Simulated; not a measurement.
# NbGeSb (001): surface energy and levels, part 3 of 4

Aim: for NbGeSb, find the bulk's equilibrium cell, then cut the (001) surface, relax it and get its surface energy and levels.

DFT PBE, scalar-relativistic, plane waves, PAW. The steps go on from the part before.

**4. The bulk in the cell of the plane**

input.yaml reads:

```yaml
crystal:
  lattice:
    - [3.748829437, 0.0, 0.0]
    - [0.0, 3.748829437, 0.0]
    - [0.0, 0.0, 8.280298502]
  atoms:
    - { symbol: Nb, position: [0.0, 0.5, 0.754553613] }
    - { symbol: Nb, position: [0.5, 0.0, 0.245446387] }
    - { symbol: Ge, position: [0.0, 0.0, 0.0] }
    - { symbol: Ge, position: [0.5, 0.5, 0.0] }
    - { symbol: Sb, position: [0.0, 0.5, 0.3863255516] }
    - { symbol: Sb, position: [0.5, 0.0, 0.6136744484] }
basis:
  ecutwfc: 420
kpoints:
  mp_grid: { grid: [9, 9, 4] }
hamiltonian:
  xc: pbe
scf:
  occupations: { method: gaussian, width: 0.1 }
output:
  forces: true
  stress: true
  eigenvalues: true
```

Command:

```bash
dft run input.yaml --threads 2 --pin off --max-ram 5120MiB --backend cpu --events-out ev --progress --plain --runs-dir out
```

The log of the run, cut to the lines that bear on the results:

```text
Warning: RAYON_NUM_THREADS=2 ignored (pool sized by the plan → 2); use --threads N
[...]
Pseudopotentials: kind: paw
Pseudopotential: Nb, paw, valence charge 13, recommended cutoff 420 eV (normal), Nb.paw
Pseudopotential: Ge, paw, valence charge 14, recommended cutoff 420 eV (normal), Ge.paw
Pseudopotential: Sb, paw, valence charge 15, recommended cutoff 420 eV (normal), Sb.paw
Functional definition: PBE
[...]
Crystal: 6 atoms, lattice volume = 116.369 Å³
[...]
  atom   3  Ge     0.00000000     0.00000000    -0.00000000
  atom   4  Ge    -0.00000000     0.00000000    -0.00000000
  atom   5  Sb    -0.00000000     0.00000000    -0.01781302
  atom   6  Sb     0.00000000     0.00000000     0.01781302
[...]
--- Stress (GPa, compression-positive) ---
       -0.017414      -0.000000       0.000000
       -0.000000      -0.017414       0.000000
        0.000000       0.000000       0.106161
  P = ⅓ Tr σ = 0.0238 GPa (0.238 kbar)
--- Band table (eV; the first three rows and the last of 45) ---
[...]
```

Run time: 8.1 s. Hardware: 2 threads of Arm Neoverse V1, shared host; peak memory 0.53 GiB.

The bulk reference has the slab's in-plane cell, mesh and smearing. Its energy with the smearing taken to zero: -5110.9164 eV/atom.

**5. Cutting the (001) slab**

Planes are indexed in the bulk's conventional cell (P4/nmm (No. 129)), a = 3.749 Å, b = 3.749 Å, c = 8.280 Å, α = 90.00°, β = 90.00°, γ = 90.00°.

Cut from the relaxed bulk: a (001) slab, 14.7 Å thick as cut, with 15 Å of vacuum; its outer planes are Sb (top) and Sb (bottom).

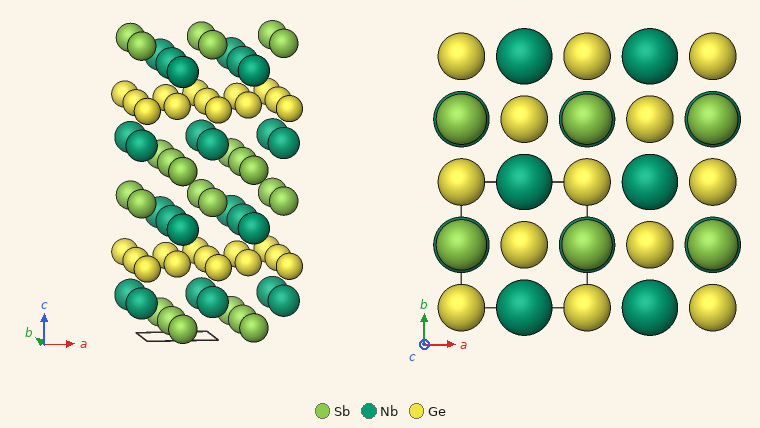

The slab as cut, seen from the side (left, normal up) and from above (right); antimony green, niobium teal, germanium yellow. 2×2 surface cells are drawn, with atoms on the cell's edges repeated; the outline under the slab is one cell, and the vacuum is left out.

**6. The slab as cut, atoms at the bulk's places**

A dipole layer in the vacuum cancels the field that periodic copies would set up if the slab's two faces differ.

input.yaml reads:

```yaml
crystal:
  lattice:
    - [3.748829437, 0.0, 0.0]
    - [0.0, 3.748829437, 0.0]
    - [0.0, 0.0, 29.6780802738]
  atoms:
    - { symbol: Sb, position: [0.5, 0.0, 0.2527117634] }
    - { symbol: Nb, position: [0.0, 0.5, 0.2920175919] }
    - { symbol: Ge, position: [0.0, 0.0, 0.3604980776] }
    - { symbol: Ge, position: [0.5, 0.5, 0.3604980776] }
    - { symbol: Nb, position: [0.5, 0.0, 0.4289785633] }
    - { symbol: Sb, position: [0.0, 0.5, 0.4682843918] }
    - { symbol: Sb, position: [0.5, 0.0, 0.5317156082] }
    - { symbol: Nb, position: [0.0, 0.5, 0.5710214367] }
    - { symbol: Ge, position: [0.0, 0.0, 0.6395019224] }
    - { symbol: Ge, position: [0.5, 0.5, 0.6395019224] }
    - { symbol: Nb, position: [0.5, 0.0, 0.7079824081] }
    - { symbol: Sb, position: [0.0, 0.5, 0.7472882366] }
basis:
  ecutwfc: 420
kpoints:
  mp_grid: { grid: [9, 9, 1] }
hamiltonian:
  xc: pbe
scf:
  occupations: { method: gaussian, width: 0.1 }
output:
  forces: true
  stress: true
  eigenvalues: true
efield:
  axis: 3
  dipole_correction: true
```

Command:

```bash
dft run input.yaml --threads 2 --pin off --max-ram 5120MiB --backend cpu --events-out ev --progress --plain --runs-dir out
```

The log of the run:

```text
Warning: RAYON_NUM_THREADS=2 ignored (pool sized by the plan → 2); use --threads N
[... 10 set-up lines as earlier in the session ...]
Crystal: 12 atoms, lattice volume = 417.087 Å³
Basis set: ecut = 420 eV, 8115 PW (Γ), exchange–correlation on 54×54×400 points (8 copies of the dense FFT grid, shifted against one another)
Bands: 101, of which v1, the nominal top of the filled ones, is band 84 counted from 1 (83 counted from 0)
Symmetry: 8 space group operations
k-points: 15 of 81
[... 10 set-up lines as earlier in the session ...]
SCF iter   1: F=—  HF=-61329.460180 eV  |F-HF|=—  |Δ(HF+E_count)|=         —  Δρ=3.10e-3  dr2=1.35e-1  ethr=1.77e-3  p=-0.000 e·Å  D=-2.37e-14 V/Å  ΔV_dip=0.00 eV  dr2_dipole=7.84e-7  V_vac-E_F(+/−)=4.88/4.88 eV  ⟨swp⟩=8.3  Hψ=5982  notcnv=0
efield: sawtooth ramp at fractional position 0.9500 (placed from the atoms, in the widest stretch of the axis that holds none; the zero of the levels goes with the place), width 0.1000; the density the first Hamiltonian is built on has a dipole p = -0.000 e·Å; the dipole correction subtracts the counter field D = -2.37e-14 V/Å, which shifts the + side's vacuum level by +0.00 eV against the − side's; the planar-averaged density in the ramp window peaks in size at 7.3e-5 e/Å³
preconditioner: auto → LDOS  [metal: Δε(μ)=0.042 eV  Ē_g=6.561 eV  σ=0.100 eV  W_gap=0.23  n_scr=82 (ndim 8)  ℏωp=13.6 eV  f_vac=0.400  D(μ)=7.24/eV (n_scr^D=36)  β→1.0]
SCF iter   2: F=—  HF=-61329.462444 eV  |F-HF|=—  |Δ(HF+E_count)|=   2.26e-3  Δρ=7.97e-4  dr2=6.03e-3  ethr=8.01e-5  p=-0.000 e·Å  D=-5.68e-6 V/Å  ΔV_dip=0.00 eV  dr2_dipole=1.67e-6  V_vac-E_F(+/−)=4.72/4.72 eV  ⟨swp⟩=2.0  Hψ=2931  notcnv=0  defer=5
SCF iter   3: F=—  HF=-61329.462503 eV  |F-HF|=—  |Δ(HF+E_count)|=   5.84e-5  Δρ=4.84e-4  dr2=1.67e-3  ethr=3.59e-6  p=-0.000 e·Å  D=-7.93e-7 V/Å  ΔV_dip=0.00 eV  dr2_dipole=2.83e-8  V_vac-E_F(+/−)=4.70/4.70 eV  ⟨swp⟩=2.0  Hψ=2581  notcnv=0  defer=5
SCF iter   4: F=—  HF=-61329.461996 eV  |F-HF|=—  |Δ(HF+E_count)|=   5.07e-4  Δρ=1.09e-4  dr2=9.60e-5  ethr=9.92e-7  p=-0.000 e·Å  D=-1.04e-6 V/Å  ΔV_dip=0.00 eV  dr2_dipole=5.59e-10  V_vac-E_F(+/−)=4.70/4.70 eV  ⟨swp⟩=2.9  Hψ=2493  notcnv=0  defer=5
SCF iter   5: F=—  HF=-61329.461352 eV  |F-HF|=—  |Δ(HF+E_count)|=   6.44e-4  Δρ=3.46e-5  dr2=1.03e-5  ethr=5.72e-8  p=-0.000 e·Å  D=-6.36e-7 V/Å  ΔV_dip=0.00 eV  dr2_dipole=2.10e-11  V_vac-E_F(+/−)=4.70/4.70 eV  ⟨swp⟩=2.9  Hψ=2732  notcnv=0  defer=5
SCF iter   6: F=—  HF=-61329.461355 eV  |F-HF|=—  |Δ(HF+E_count)|=   2.99e-6  Δρ=1.56e-5  dr2=1.81e-6  ethr=6.13e-9  p=-0.000 e·Å  D=-2.22e-7 V/Å  ΔV_dip=0.00 eV  dr2_dipole=1.11e-11  V_vac-E_F(+/−)=4.69/4.69 eV  ⟨swp⟩=2.0  Hψ=2241  notcnv=0  defer=5
SCF iter   7: F=—  HF=-61329.461355 eV  |F-HF|=—  |Δ(HF+E_count)|=   4.94e-8  Δρ=4.20e-6  dr2=1.23e-7  ethr=1.07e-9  p=-0.000 e·Å  D=-4.81e-8 V/Å  ΔV_dip=0.00 eV  dr2_dipole=7.53e-13  V_vac-E_F(+/−)=4.69/4.69 eV  ⟨swp⟩=2.4  Hψ=2296  notcnv=0  defer=5
SCF iter   8: F=-61329.461355 eV  HF=-61329.461355 eV  |F-HF|=5.82e-11  |Δ(HF+E_count)|=   9.06e-9  Δρ=1.08e-6  dr2=1.14e-8  ethr=5.95e-11  p=-0.000 e·Å  D=-1.29e-8 V/Å  ΔV_dip=0.00 eV  dr2_dipole=1.16e-12  V_vac-E_F(+/−)=4.69/4.69 eV  ⟨swp⟩=13.0  Hψ=7281  notcnv=0
SCF 1 converged in 8 iterations: F = -61329.461355 eV  dr2 = 1.14e-8
SCF converged after 8 iterations
Free energy (F): -61329.461355 eV
Harris-Foulkes:  -61329.461355 eV  (|F-HF|=5.82e-11)
Internal energy: -61329.421834 eV  (E = F + TS)
E sigma→0 (E₀):  -61329.441594 eV
Entropy (-TS):   -0.039521 eV (-3.293 meV/atom)
Fermi energy:    6.249288 eV
Dipole field:    D = 0.000001 V/Å  (p = 0.000002 e·Å, saw-weighted, corrected)
Work function:   Φ+ = 4.6941 eV   Φ− = 4.6941 eV
Levels:          The Fermi level and band energies are counted from a zero that moves with the ramp; work functions are not
--- Per-component energies (eV) ---
  E_band       = -2521.915610
  E_kinetic    = 2851.806496
  E_local      = -198792.341821  (includes V_loc(G=0)·N_el)
  E_nonlocal   = 3610.147947
  E_hartree    = 97488.556638
  E_xc         = -1558.987940
  E_vxc        = -1497.161767  (∫ρ·V_xc dr)
  E_paw        = -38682.095796  (= ΣΔE_a)
  E_vpaw       = -3671.498394  (= ΣTr[D̂ρ^β])
  E_aug_tail   = 0.001259  (compensation charges beyond the density's cutoff)
  E_efield     = 0.000000  (sawtooth field / dipole correction)
  E_vefield    = 0.000000  (∫n·V_field dr)
  E_ewald      = 73753.491382
  E_smearing   = -0.039521  (= −TS)
  E_closure    = 0.000000  (closes the sum)
  Σ components = -61329.461355   (vs F -61329.461355, Δ=0.00e0)
--- Forces (eV/Å), atoms counted from 1 ---
  atom   1  Sb     0.00000000     0.00000000    -0.17680121
  atom   2  Nb    -0.00000000     0.00000000     0.37309198
  atom   3  Ge     0.00000000     0.00000000    -0.11704631
  atom   4  Ge     0.00000000     0.00000000    -0.11704631
  atom   5  Nb     0.00000000     0.00000000     0.01667259
  atom   6  Sb     0.00000000     0.00000000     0.06763807
  atom   7  Sb    -0.00000000     0.00000000    -0.06763838
  atom   8  Nb     0.00000000     0.00000000    -0.01667274
  atom   9  Ge     0.00000000     0.00000000     0.11704622
  atom  10  Ge    -0.00000000     0.00000000     0.11704622
  atom  11  Nb     0.00000000     0.00000000    -0.37309125
  atom  12  Sb    -0.00000000     0.00000000     0.17680135
  max |Σ_I F_I| component: 2.28e-7 eV/Å
--- Stress (GPa, compression-positive) ---
       -1.006784       0.000000       0.000000
        0.000000      -1.006784       0.000000
        0.000000       0.000000      -0.103510
  P = ⅓ Tr σ = -0.7057 GPa (-7.057 kbar)
--- Band table (eV; the first three rows and the last of 15) ---
  k-point 0: bands = ["-48.9338", "-48.9337", "-48.9076", "-48.9076", "-25.0534", "-25.0534", "-25.0510", "-25.0510", "-25.0071", "-25.0026", "-24.9960", "-24.9940", "-24.9844", "-24.9844", "-24.9844", "-24.9844", "-22.8550", "-22.8456", "-22.8369", "-22.8369", "-22.8226", "-22.8055", "-22.7968", "-22.7966", "-22.7752", "-22.7752", "-22.1239", "-22.1239", "-22.1169", "-22.1169", "-22.1140", "-22.1140", "-22.1033", "-22.1033", "-22.1033", "-22.1033", "-18.5471", "-18.5471", "-18.4460", "-18.4460", "-18.3323", "-18.3323", "-18.3157", "-18.3157", "-18.3157", "-18.3157", "-18.2556", "-18.2556", "-18.2305", "-18.2305", "-18.2305", "-18.2305", "-18.1845", "-18.1845", "-18.1619", "-18.1619", "-6.4051", "-6.0680", "-5.4941", "-3.6735", "-3.5396", "-2.8166", "0.9605", "1.8762", "1.8874", "2.1137", "2.8370", "3.1026", "3.1026", "3.1853", "3.1853", "3.7792", "3.8352", "4.1580", "4.1580", "4.1600", "4.6735", "5.5991", "5.5991", "5.8323", "5.8323", "5.8507", "6.3991", "6.5106", "6.5106", "6.5465", "6.7515", "6.7584", "6.7712", "6.9318", "6.9323", "8.0668", "8.0668", "8.1308", "8.2835", "8.5526", "8.5526", "9.4184", "10.4202", "10.4202", "10.5512"]
  k-point 1: bands = ["-48.9333", "-48.9332", "-48.9072", "-48.9072", "-25.0622", "-25.0599", "-25.0539", "-25.0516", "-25.0053", "-25.0009", "-24.9951", "-24.9939", "-24.9928", "-24.9921", "-24.9846", "-24.9846", "-22.8518", "-22.8452", "-22.8429", "-22.8339", "-22.8213", "-22.8047", "-22.7972", "-22.7896", "-22.7786", "-22.7775", "-22.1232", "-22.1232", "-22.1153", "-22.1153", "-22.1129", "-22.1129", "-22.1048", "-22.1048", "-22.1033", "-22.1033", "-18.5364", "-18.5364", "-18.4394", "-18.4394", "-18.3270", "-18.3270", "-18.3133", "-18.3133", "-18.3131", "-18.3131", "-18.2604", "-18.2604", "-18.2332", "-18.2332", "-18.2330", "-18.2330", "-18.1882", "-18.1882", "-18.1745", "-18.1745", "-6.2682", "-5.9380", "-5.3784", "-3.5628", "-3.4403", "-2.7556", "0.9632", "1.0660", "1.1865", "1.9700", "2.9059", "3.1326", "3.2235", "3.2994", "3.6080", "3.6547", "3.7899", "3.8823", "4.1401", "4.5777", "4.6521", "5.3891", "5.4652", "5.4976", "5.6145", "5.9424", "6.0952", "6.2863", "6.5563", "6.5814", "6.6534", "6.9043", "7.0036", "7.1276", "7.4599", "7.8836", "7.9791", "8.2882", "8.3079", "8.4078", "8.9938", "9.2168", "9.9584", "10.3686", "10.4215"]
  k-point 2: bands = ["-48.9323", "-48.9322", "-48.9061", "-48.9061", "-25.0843", "-25.0823", "-25.0551", "-25.0530", "-25.0151", "-25.0151", "-25.0003", "-24.9968", "-24.9917", "-24.9902", "-24.9851", "-24.9851", "-22.8515", "-22.8446", "-22.8445", "-22.8250", "-22.8177", "-22.8059", "-22.7966", "-22.7868", "-22.7822", "-22.7782", "-22.1211", "-22.1211", "-22.1150", "-22.1150", "-22.1087", "-22.1087", "-22.1062", "-22.1062", "-22.1038", "-22.1038", "-18.5052", "-18.5052", "-18.4207", "-18.4207", "-18.3124", "-18.3124", "-18.3063", "-18.3063", "-18.3058", "-18.3058", "-18.2745", "-18.2745", "-18.2412", "-18.2412", "-18.2404", "-18.2404", "-18.2104", "-18.2104", "-18.1990", "-18.1990", "-5.8632", "-5.5517", "-5.0364", "-3.2589", "-3.1630", "-2.6385", "-0.3267", "-0.3139", "1.3097", "1.4208", "2.7881", "2.9920", "3.4164", "3.5725", "3.6191", "3.7610", "4.0046", "4.0515", "4.0831", "4.4240", "4.7107", "5.0258", "5.1633", "5.2140", "5.2169", "5.3300", "6.1848", "6.2117", "6.3115", "6.3250", "6.8347", "7.2234", "7.6033", "7.6651", "7.7090", "7.7319", "8.1173", "8.1883", "8.1973", "8.8306", "8.9233", "9.5761", "9.7955", "10.1705", "10.4135"]
  k-point 14: bands = ["-48.9268", "-48.9268", "-48.9009", "-48.9009", "-25.1230", "-25.1227", "-25.1203", "-25.1199", "-25.0513", "-25.0513", "-25.0510", "-25.0510", "-24.9921", "-24.9919", "-24.9868", "-24.9868", "-22.8510", "-22.8466", "-22.8228", "-22.8185", "-22.8007", "-22.8001", "-22.7891", "-22.7883", "-22.7694", "-22.7668", "-22.1219", "-22.1218", "-22.1065", "-22.1065", "-22.1044", "-22.1044", "-22.1043", "-22.1043", "-22.0805", "-22.0805", "-18.4327", "-18.4327", "-18.4228", "-18.4228", "-18.3376", "-18.3376", "-18.3318", "-18.3318", "-18.3260", "-18.3260", "-18.3213", "-18.3213", "-18.2271", "-18.2271", "-18.2222", "-18.2222", "-18.1911", "-18.1911", "-18.1849", "-18.1849", "-3.0803", "-2.8867", "-2.4006", "-2.3728", "-2.0314", "-2.0312", "-1.9221", "-1.9219", "0.4361", "0.7897", "0.8762", "1.0090", "1.1014", "1.2485", "2.9884", "3.0199", "3.0390", "3.0392", "3.3169", "3.6173", "3.7939", "3.8362", "3.8495", "3.9933", "4.0263", "4.0954", "5.1658", "5.1689", "7.2809", "7.3312", "7.7412", "7.8006", "7.9351", "7.9485", "7.9809", "8.0389", "8.7999", "8.9014", "9.2656", "9.4498", "9.5459", "9.5535", "9.8049", "9.9245", "10.2924"]
```

Wall time 38 s (2 threads of Arm Neoverse V1, shared host); peak memory 1 GiB.

Read from this run: work function 4.69 eV.

(Continued in part 4 of 4.)
